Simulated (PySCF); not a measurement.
Charges calculation of PbO

- system: PbO (P4/nmm, 4 atoms in the cell)
- method: Kohn-Sham DFT of a periodic cell in Gaussian orbitals, PBEsol, DZVP-MOLOPT-HYB/GTH-HYB (UZH), no spin polarisation (PySCF 2.14.0)

The structure derives from an entry of the Crystallography Open Database.

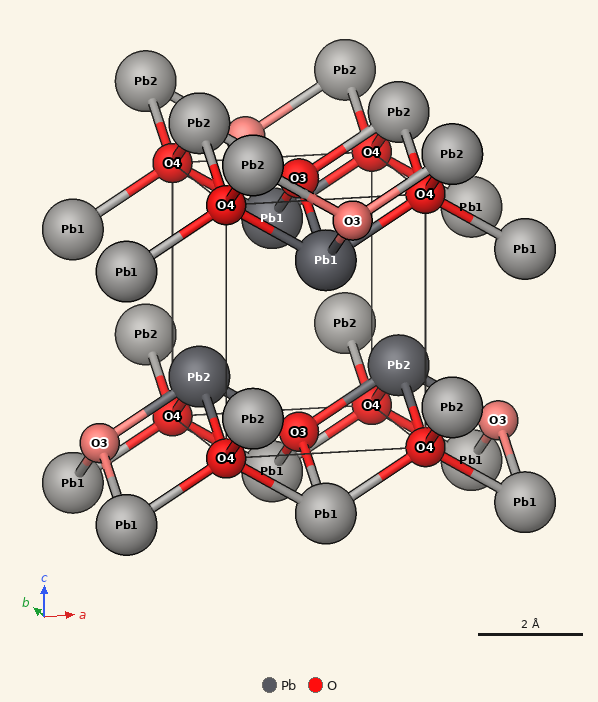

**Figure 1.** The structure as given in the input (ball-and-stick view of the cell of the calculation, seen slightly off an axis; neighbours outside the cell are drawn fainter; atoms are numbered from 1 in the order of the input). An atom can appear more than once, as a periodic image. Near neighbours in the periodic cell (some may lie outside the picture): Pb has 4 O at 2.33 Å; O has 4 Pb at 2.33 Å.

## Key numbers

```json
{"quantity": "outcome", "value": "converged"}
{"quantity": "space group (tolerance 0.01 Å)", "value": "P4/nmm (129)"}
{"quantity": "electrons treated", "value": "20"}
{"quantity": "free energy", "value": "−1063.3828 eV"}
{"quantity": "total energy", "value": "−1063.3828 eV"}
{"quantity": "Fermi energy", "value": "4.754 eV"}
{"quantity": "gap on the k-point mesh", "value": "0.80 eV"}
{"quantity": "hardware", "value": "4 threads of Intel Xeon @ 2.50GHz (Skylake/Cascade Lake), 189 GiB of memory available, shared host"}
{"quantity": "wall time", "value": "79 s (CPU time 4.6 min)"}
{"quantity": "peak memory", "value": "1.5 GiB"}
```

## Notes

Points of doubt noted for this run: coarse mesh. The mesh needn't hold the band edges, so the true gap of this method can differ. Spin–orbit coupling is left out, which matters for Pb. The k-point mesh may be coarse for a cell of this size, so the results may not be converged.

## The input
```python
import json
import numpy as np
from pyscf.pbc import gto, scf, dft, df

cell = gto.Cell()
cell.basis = {'O': 'DZVP-MOLOPT-HYB-GTH-q6', 'Pb': 'DZVP-MOLOPT-HYB-GTH-q4'}
cell.pseudo = {'O': 'GTH-HYB-q6', 'Pb': 'GTH-HYB-q4'}
cell.fromfile('PbO.xyz')
cell.ke_cutoff = 310  # hartree
cell.exp_to_discard = 0.02
cell.precision = 1e-08
cell.max_memory = 5880  # MB
cell.verbose = 4
cell.build()

res = {}
kpts = cell.make_kpts([2, 2, 1])
mf = dft.KRKS(cell, kpts, xc='pbesol')
mf = mf.density_fit()
mf.with_df._cderi = 'cderi.h5'  # three-centre integrals saved by an earlier run on this cell, basis and mesh
mf.conv_tol = 1e-07
mf.max_cycle = 60

mf.kernel()
res.update(converged=bool(mf.converged), e_tot=mf.e_tot, nelec=cell.nelectron, nao=cell.nao, mesh=list(map(int, cell.mesh)), a=cell.lattice_vectors().tolist(), coords=cell.atom_coords().tolist(),
           mo_energy=[np.real(x).tolist() for x in mf.mo_energy], mo_occ=[np.real(x).tolist() for x in mf.mo_occ])
res.update(kpts=cell.get_scaled_kpts(kpts).tolist())
res['parts'] = {k: float(np.real(v)) for k, v in mf.scf_summary.items() if np.isscalar(v)}
json.dump(res, open('results.json', 'w'))
if not mf.converged:
    raise SystemExit('SCF not converged')

print('levels (eV)')
for i, kp in enumerate(res['kpts'][:40]):
    print('k %7.4f %7.4f %7.4f  ' % tuple(kp), ' '.join('%.3f' % (x * 27.211386) for x in res['mo_energy'][i][:15]))

# Mulliken populations
dm, s = np.asarray(mf.make_rdm1()), np.asarray(mf.get_ovlp())
sites = cell.aoslice_by_atom()[:, 2:]
tot = np.einsum('kij,kji->i', dm, s).real / len(kpts)
res['mulliken'] = [cell.atom_charge(i) - tot[a0:a1].sum() for i, (a0, a1) in enumerate(sites)]
print('Mulliken charges', np.round(res['mulliken'], 5))
res['meta_lowdin'] = mf.mulliken_meta()[1].tolist()
res['done'] = True
json.dump(res, open('results.json', 'w'))
```

## File PbO.xyz
```
4
Lattice="3.9900000000 0.0000000000 0.0000000000 0.0000000000 3.9900000000 0.0000000000 0.0000000000 0.0000000000 5.0100000000" Properties=species:S:1:pos:R:3 pbc="T T T"
Pb     1.9950000000      0.0000000000      3.8076000000
Pb     0.0000000000      1.9950000000      1.2024000000
O      1.9950000000      1.9950000000      0.0000000000
O      0.0000000000      0.0000000000      0.0000000000
```

Run as:
```bash
OMP_NUM_THREADS=4 python -u run.py > log
```

## The program's output
```
Discarded 0 diffused primitive functions, 0 contracted functions

******** <class 'pyscf.pbc.dft.krks.KRKS'> ********
method = KRKS
initial guess = minao
damping factor = 0
level_shift factor = 0
DIIS = <class 'pyscf.scf.diis.CDIIS'>
diis_start_cycle = 1
diis_space = 8
diis_damp = 0
SCF conv_tol = 1e-07
SCF conv_tol_grad = None
SCF max_cycles = 60
direct_scf = True
direct_scf_tol = 1e-13

******** PBC SCF flags ********
N kpts = 4
Exchange divergence treatment (exxdiv) = ewald
    madelung (= occupied orbital energy shift) = 0.20297146257472887
    Total energy shift due to Ewald probe charge = -1/2 * Nelec*madelung = -2.02971462575
DF object = <pyscf.pbc.df.df.GDF object>
XC functionals = pbesol
small_rho_cutoff = 0
radial grids:
    Treutler-Ahlrichs [JCP 102, 346 (1995); DOI:10.1063/1.469408] (M4) radial grids

becke partition: Becke, JCP 88, 2547 (1988); DOI:10.1063/1.454033
pruning grids: <function nwchem_prune>
grids dens level: 3
symmetrized grids: False
atomic radii adjust function: <function treutler_atomic_radii_adjust>
Set gradient conv threshold to 0.000316228

******** <class 'pyscf.pbc.df.rsdf_builder._RSNucBuilder'> ********
mesh = [13 13 15] (2535 PWs)
ke_cutoff = 10.790774955247944
omega = 0.41611600444508473
exclude_d_aux = False
exclude_dd_block = True
j2c_eig_always = False
has_long_range = True
tot grids = 78860
cell vol = 538.245141  sum(weights) = 538.306584
nelec by numeric integration = 20.000071911927165
init E= -39.1672843892025
  HOMO = 0.0931909422311  LUMO = 0.202614741567  gap/eV = 2.97757
nelec by numeric integration = 20.000150727436946
cycle= 1 E= -38.613958355173  delta_E= 0.553  |g|= 2.82  |ddm|= 6.77
  HOMO = 0.368334416519  LUMO = 0.378377389451  gap/eV = 0.27328
nelec by numeric integration = 19.999957889190327
cycle= 2 E= -32.2176739459254  delta_E=  6.4  |g|= 8.67  |ddm|= 17.5
  HOMO = 0.170409641946  LUMO = 0.224316641044  gap/eV = 1.46688
nelec by numeric integration = 20.000182053873615
cycle= 3 E= -39.0608943980453  delta_E= -6.84  |g|= 0.378  |ddm|= 16.9
  HOMO = 0.177563733218  LUMO = 0.1991261897  gap/eV = 0.58674
nelec by numeric integration = 20.0002083692913
cycle= 4 E= -39.0758095472699  delta_E= -0.0149  |g|= 0.144  |ddm|= 2.17
  HOMO = 0.175030200468  LUMO = 0.204675738889  gap/eV = 0.80670
nelec by numeric integration = 20.000194075974854
cycle= 5 E= -39.0785878020163  delta_E= -0.00278  |g|= 0.0116  |ddm|= 0.654
  HOMO = 0.174823595851  LUMO = 0.20427711722  gap/eV = 0.80147
nelec by numeric integration = 20.000194284254263
cycle= 6 E= -39.0785951981498  delta_E= -7.4e-06  |g|= 0.00398  |ddm|= 0.0268
  HOMO = 0.17472691921  LUMO = 0.20427279119  gap/eV = 0.80398
nelec by numeric integration = 20.000194175849977
cycle= 7 E= -39.0785960899784  delta_E= -8.92e-07  |g|= 0.00123  |ddm|= 0.00506
  HOMO = 0.174720693614  LUMO = 0.204279252388  gap/eV = 0.80433
nelec by numeric integration = 20.000194166796206
cycle= 8 E= -39.0785961588192  delta_E= -6.88e-08  |g|= 0.000494  |ddm|= 0.00131
  HOMO = 0.174711721691  LUMO = 0.204280973095  gap/eV = 0.80462
nelec by numeric integration = 20.00019415065277
cycle= 9 E= -39.0785961730157  delta_E= -1.42e-08  |g|= 6.37e-06  |ddm|= 0.000614
  HOMO = 0.174712426962  LUMO = 0.204280751448  gap/eV = 0.80460
```

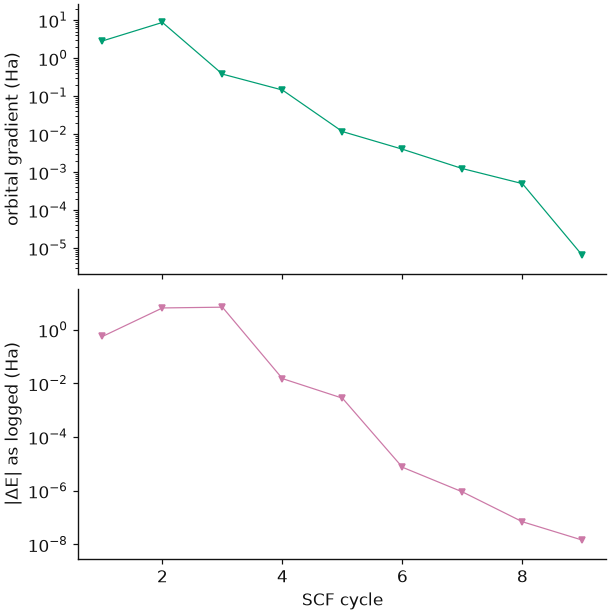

**Figure 2.** Convergence of the self-consistent field: orbital gradient and size of the energy change against the SCF cycle. The residual comes down, with one marked jump up, by a factor of about 3, at step 2.

```
nelec by numeric integration = 20.00019415230965
Extra cycle  E= -39.0785961729918  delta_E= 2.39e-11  |g|= 2.12e-05  |ddm|= 4.51e-05
converged SCF energy = -39.0785961729918
levels (eV)
k  0.0000  0.0000  0.0000   -13.489 -11.452 -2.549 -2.197 0.441 0.441 2.963 3.274 3.274 4.754 7.163 10.229 10.229 10.422 11.602
k  0.0000  0.5000  0.0000   -12.441 -12.441 -2.546 -2.546 1.465 1.465 1.784 1.784 2.998 2.998 8.110 8.110 11.468 11.468 11.527
k  0.5000  0.0000  0.0000   -12.441 -12.441 -2.546 -2.546 1.465 1.465 1.784 1.784 2.998 2.998 8.110 8.110 11.468 11.468 11.527
k  0.5000  0.5000  0.0000   -12.229 -12.229 -3.569 -3.569 1.315 1.315 3.057 3.057 3.924 3.924 5.559 5.559 10.058 10.058 12.701
Mulliken charges [ 0.99478  0.99478 -0.99479 -0.99478]
 ** Mulliken pop on meta-lowdin orthogonal AOs **
 ** Mulliken pop  **
pop of  0 Pb 6s           1.69174
pop of  0 Pb 7s           0.06577
pop of  0 Pb 6px          0.44019
pop of  0 Pb 6py          0.44019
pop of  0 Pb 6pz          0.57625
pop of  0 Pb 7px          0.00140
pop of  0 Pb 7py          0.00140
pop of  0 Pb 7pz          0.00040
pop of  0 Pb 6dxy         0.00534
pop of  0 Pb 6dyz         0.00070
pop of  0 Pb 6dz^2        0.01977
pop of  0 Pb 6dxz         0.00070
pop of  0 Pb 6dx2-y2      0.00245
pop of  1 Pb 6s           1.69174
pop of  1 Pb 7s           0.06577
pop of  1 Pb 6px          0.44019
pop of  1 Pb 6py          0.44019
pop of  1 Pb 6pz          0.57625
pop of  1 Pb 7px          0.00140
pop of  1 Pb 7py          0.00140
pop of  1 Pb 7pz          0.00040
pop of  1 Pb 6dxy         0.00534
pop of  1 Pb 6dyz         0.00070
pop of  1 Pb 6dz^2        0.01977
pop of  1 Pb 6dxz         0.00070
pop of  1 Pb 6dx2-y2      0.00245
pop of  2 O 2s            1.79410
pop of  2 O 3s            0.00171
pop of  2 O 2px           1.66512
pop of  2 O 2py           1.66512
pop of  2 O 2pz           1.60900
pop of  2 O 3px           0.00417
pop of  2 O 3py           0.00417
pop of  2 O 3pz           0.00869
pop of  2 O 3dxy          0.00016
pop of  2 O 3dyz          0.00037
pop of  2 O 3dz^2         0.00015
pop of  2 O 3dxz          0.00037
pop of  2 O 3dx2-y2       0.00058
pop of  3 O 2s            1.79410
pop of  3 O 3s            0.00171
pop of  3 O 2px           1.66512
pop of  3 O 2py           1.66512
pop of  3 O 2pz           1.60900
pop of  3 O 3px           0.00417
pop of  3 O 3py           0.00417
pop of  3 O 3pz           0.00869
pop of  3 O 3dxy          0.00016
pop of  3 O 3dyz          0.00037
pop of  3 O 3dz^2         0.00015
pop of  3 O 3dxz          0.00037
pop of  3 O 3dx2-y2       0.00058
 ** Mulliken atomic charges  **
charge of    0Pb =      0.75371
charge of    1Pb =      0.75371
charge of    2O =     -0.75371
charge of    3O =     -0.75371
```
